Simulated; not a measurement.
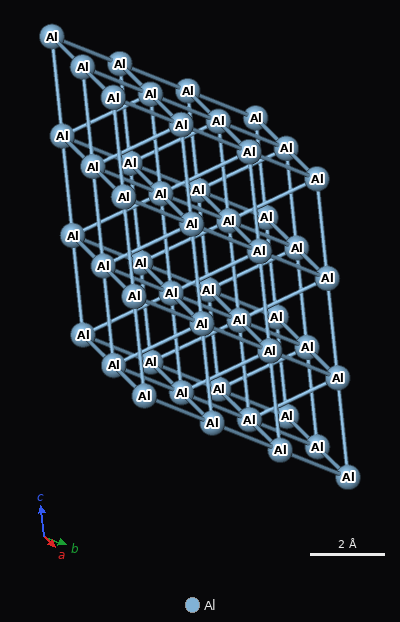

Fig. 1: The structure (ball-and-stick view of the cell of the calculation, repeated 2 × 3 × 3, seen slightly off an axis). Near neighbours in the crystal (not all of them lie inside the picture): Al has 8 Al at 2.74 Å.

## Single-point calculation of Al

Al (I4/mmm, 1 atom in the cell), computed with DFT r2SCAN, scalar-relativistic, plane waves, PAW, no spin polarisation.

The structure derives from a Materials Project entry. It belongs to a series of runs on one base structure; here: strain -0.0100 x Voigt [1, 1, 0, 0, 0, 0], atoms carried along.

### Output
```
Engine: dft, x86_64-unknown-linux-gnu
Pseudopotentials: kind: paw
Pseudopotential: Al, paw, valence charge 3, recommended cutoff 500 eV (meta_gga), Al.paw
Functional definition: r2SCAN
  parameter k0 = 0.174
  parameter k1 = 0.065
  parameter a1 = 4.9479
  exchange = r2scan_x(k0 = k0, k1 = k1, a1 = a1)
  correlation = r2scan_c
Crystal: 1 atoms, lattice volume = 15.795 Å³
Basis set: ecut = 500 eV, 381 PW (Γ), exchange–correlation on 80×80×80 points (64 copies of the dense FFT grid, shifted against one another)
Bands: 6, of which v1, the nominal top of the filled ones, is band 2 counted from 1 (1 counted from 0)
Symmetry: 16 space group operations
Space group: I4/mmm (ITA 139), of the structure as read, at distance tolerance 2.5e-5 Å
k-points: 641 of 8000
Non-local potential: Al, projectors of the file, l = 0: 2, l = 1: 2, l = 2: 1
PAW form: soft (Blöchl's): semilocal exchange-correlation on the pseudo side does not see the compensation charge
PAW frozen core: Al, regenerated for the run's functional (the file was generated under x = pbe(κ = 0.804, μ = 0.2195149727645171), c = pbe(β = 0.06672455060314922))
PAW one-centre angular grid: Al, 302 points (default); XC on 160 Gauss nodes
Initial density: superposition of atomic densities (neutral atoms: chi_scale 0, normalization atom), corrected by the library's trained network
Initial wavefunctions: pseudopotential atomic-orbital guess
Functional: x = r2scan, c = r2scan; τ floored in thin density (d = 2e-4 eV/Å³)
SCF iter   1: F=—  HF=-540.289918 eV  |F-HF|=—  |Δ(HF+E_count)|=         —  Δρ=3.99e-3  dr2=2.76e-3  dr2_τ=4.75e-3  ethr=1.77e-3  ⟨swp⟩=4.6  Hψ=33317  notcnv=0
preconditioner: auto → none  [metal: Δε(μ)=0.015 eV  Ē_g=14.533 eV  σ=0.150 eV  W_gap=0.06  n_scr=0 (ndim 8)  ℏωp=16.2 eV  f_vac=0.000  D(μ)=0.47/eV (n_scr^D=0)]
SCF iter   2: F=—  HF=-540.296378 eV  |F-HF|=—  |Δ(HF+E_count)|=   6.46e-3  Δρ=2.78e-3  dr2=1.31e-3  dr2_τ=2.80e-6  ethr=9.19e-5  ⟨swp⟩=2.2  Hψ=10026  notcnv=0  defer=19
SCF iter   3: F=—  HF=-540.296154 eV  |F-HF|=—  |Δ(HF+E_count)|=   2.24e-4  Δρ=1.57e-3  dr2=4.01e-4  dr2_τ=5.88e-7  ethr=4.37e-5  ⟨swp⟩=1.0  Hψ=3597  notcnv=0  defer=19
SCF iter   4: F=—  HF=-540.296097 eV  |F-HF|=—  |Δ(HF+E_count)|=   5.70e-5  Δρ=5.73e-4  dr2=5.24e-5  dr2_τ=4.48e-8  ethr=1.34e-5  ⟨swp⟩=1.0  Hψ=3597  notcnv=0  defer=19
SCF iter   5: F=—  HF=-540.296091 eV  |F-HF|=—  |Δ(HF+E_count)|=   6.36e-6  Δρ=1.22e-4  dr2=2.34e-6  dr2_τ=1.70e-9  ethr=1.75e-6  ⟨swp⟩=1.0  Hψ=3597  notcnv=0  defer=19
SCF iter   6: F=-540.296090 eV  HF=-540.296090 eV  |F-HF|=3.22e-9  |Δ(HF+E_count)|=   2.22e-7  Δρ=1.43e-5  dr2=3.14e-8  dr2_τ=2.43e-11  ethr=3.33e-9  ⟨swp⟩=6.6  Hψ=17451  notcnv=0
SCF 1 converged in 6 iterations: F = -540.296090 eV  dr2 = 3.14e-8
  greatest PAW one-centre occupation: 0.450 electrons in one spin orbital (limit 2), on the Al atom at site 0 (counted from 0), in its partial waves of l = 0
SCF converged after 6 iterations
Free energy (F): -540.296090 eV
Harris-Foulkes:  -540.296090 eV  (|F-HF|=3.22e-9)
Internal energy: -540.290778 eV  (E = F + TS)
E sigma→0 (E₀):  -540.293434 eV
Entropy (-TS):   -0.005313 eV (-5.313 meV/atom)
Fermi energy:    8.453436 eV
--- Per-component energies (eV) ---
  E_band       = 10.864653
  E_kinetic    = 23.584070
  E_local      = 11.002327  (includes V_loc(G=0)·N_el)
  E_nonlocal   = 9.777638
  E_hartree    = 0.091377
  E_xc         = -36.959173
  E_vxc        = -31.493537  (∫ρ·V_xc dr)
  E_paw        = -473.129546  (= ΣΔE_a)
  E_vpaw       = -3.433244  (= ΣTr[D̂ρ^β])
  E_aug_tail   = -0.000001  (compensation charges beyond the density's cutoff)
  E_vtau       = 1.244623  (kinetic-family band-sum trace: ∫τ·v_τ [+ j·A + Jᵃ·Aᵃ] dr)
  E_ewald      = -74.597363
  E_core_change = -0.060108  (= ΣΔE_core)
  E_smearing   = -0.005313  (= −TS)
  E_closure    = 0.000000  (closes the sum)
  Σ components = -540.296090   (vs F -540.296090, Δ=0.00e0)
--- Forces (eV/Å), atoms counted from 1 ---
  atom   1  Al     0.00000000     0.00000000    -0.00000000
  max |Σ_I F_I| component: 5.78e-34 eV/Å
--- Stress (GPa, compression-positive) ---
        1.986574       0.000000       0.000000
        0.000000       1.986574       0.000000
       -0.000000      -0.000000       2.775321
  P = ⅓ Tr σ = 2.2495 GPa (22.495 kbar)
--- Band table (eV; the first three rows and the last of 641) ---
  k-point 0: bands = ["-3.7219", "22.6208", "22.6208", "22.8754", "25.0010", "25.1132"]
  k-point 1: bands = ["-3.6427", "21.9544", "22.1430", "22.2753", "24.4661", "25.3408"]
  k-point 2: bands = ["-3.4055", "19.9677", "21.2831", "21.4849", "23.4864", "24.5160"]
  k-point 640: bands = ["10.3310", "10.6402", "10.6402", "11.2766", "11.4066", "15.5050"]
```

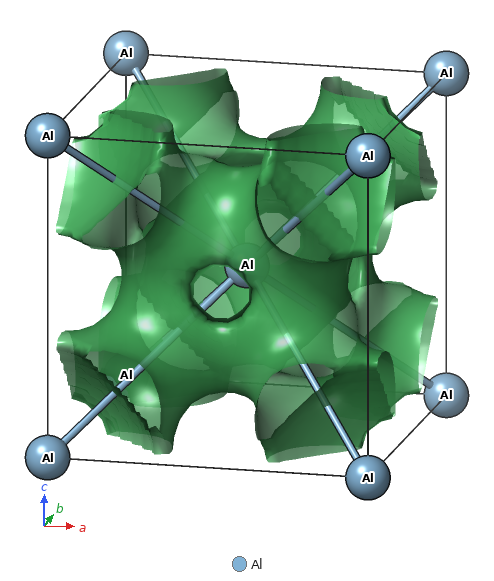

Fig. 2: Isosurface of the electron localisation function at 0.55 (green), seen slightly off an axis. Only the valence region is drawn (cores and ρ < 0.01 e/Å³ removed). Sticks mark near contacts. The outline is the cell set on symmetry axes. Profiles from the grid: Al–Al (2.74 Å): the ELF peaks at about 0.65 between the atoms. In a PAW calculation such maps are meaningful between the atoms, not at the nuclei.

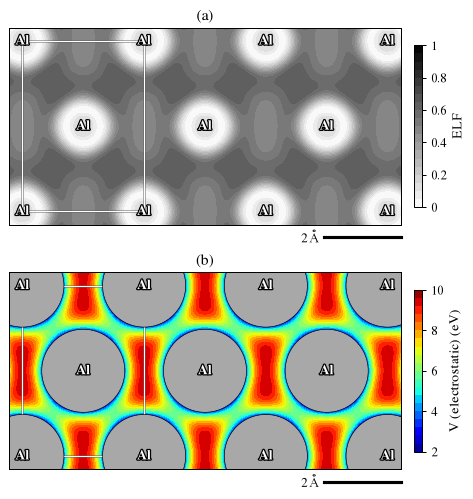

Fig. 3: (a) ELF; (b) electrostatic potential energy of an electron on the (110) plane of the conventional cell. Grey discs, where drawn, cover atomic cores. Al–Al (2.74 Å): the ELF peaks at about 0.65 between the atoms. Outside the cores the potential energy rises away from the atoms and is highest about 1.6 Å from the nearest atoms; outside the discs it spans about 7 eV, and its zero is arbitrary.

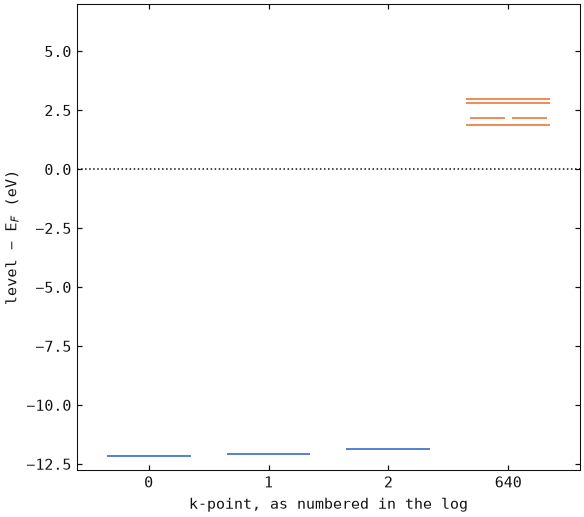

Fig. 4: Kohn–Sham levels near the Fermi level (dotted) at the few k-points that the log prints; levels within 0.02 eV of each other stand side by side. The system is metallic on the full mesh.

This output came from the following input.

### The input
```yaml
crystal:
  lattice:
    - [-1.5753065031, 1.5753065031, 1.59121869]
    - [1.5753065031, -1.5753065031, 1.59121869]
    - [1.5753065031, 1.5753065031, -1.59121869]
  atoms:
    - { symbol: Al, position: [0.0, 0.0, 0.0] }
basis:
  ecutwfc: 500
kpoints:
  mp_grid: { grid: [20, 20, 20] }
hamiltonian:
  xc: r2scan
scf:
  occupations: { method: gaussian, width: 0.15 }
output:
  forces: true
  stress: true
  eigenvalues: true
  write_density: true
  write_potential: true
  elf: true
  volumetric_format: npy
```

Run as:
```bash
dft run input.yaml --threads 1 --pin off --max-ram 2560MiB --backend cpu --events-out ev --progress --plain --runs-dir out
```

### Key numbers

- outcome: converged
- space group (tolerance 0.01 Å): I4/mmm (139)
- electrons treated: 3
- free energy: −540.2961 eV
- Fermi energy: 8.453 eV
- gap on the k-point mesh: none (metallic)
- pressure: 2.25 GPa
- largest force (length of the vector): under 0.001 eV/Å
- hardware: 1 thread of Intel Xeon (Sapphire Rapids), 32 GiB of memory available, shared host
- wall time: 8 s
- peak memory: 0.46 GiB
